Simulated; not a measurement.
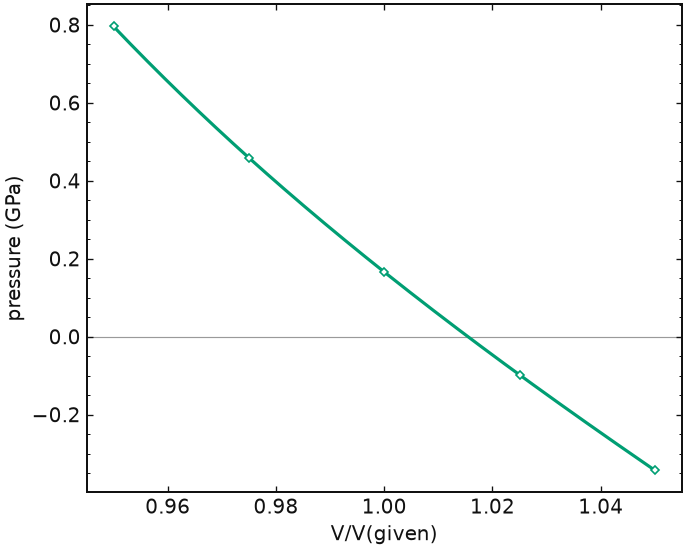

The figure shows the pressure against V/V(given).

Computed with an electronic-structure code: periodic Kohn-Sham DFT of a crystal at fixed atoms, scaled to the stated factor times the given cell; pressure positive in compression, energy less spherical unpolarised free atoms. Level: r2SCAN.

Q: For which of these solids was it computed?
A. Sr, Fm-3m (No. 225), 55.8 Å³/atom
B. YCu, Pm-3m (No. 221), 20.7 Å³/atom
C. CeMg, Pm-3m (No. 221), 28.3 Å³/atom

A: A, Sr: pressure from −0.343 GPa to 0.796 GPa. The others give: YCu, pressure from −3.694 GPa to 5.501 GPa; CeMg, pressure from −2.288 GPa to 1.362 GPa.

For CeMg, limits of the calculation: PAW files made with PBE; no spin-orbit coupling on heavy atoms; open f shell, the state may not be the lowest.

For Sr, limits of the calculation: PAW files made with PBE; small gap, it may come from the mesh.

For YCu, limits of the calculation: PAW files made with PBE.

Run times: 15 timed runs behind this took 4.6 to 32 s of wall time each (median 7.8 s), on one thread (processor not recorded). The program was a development build.
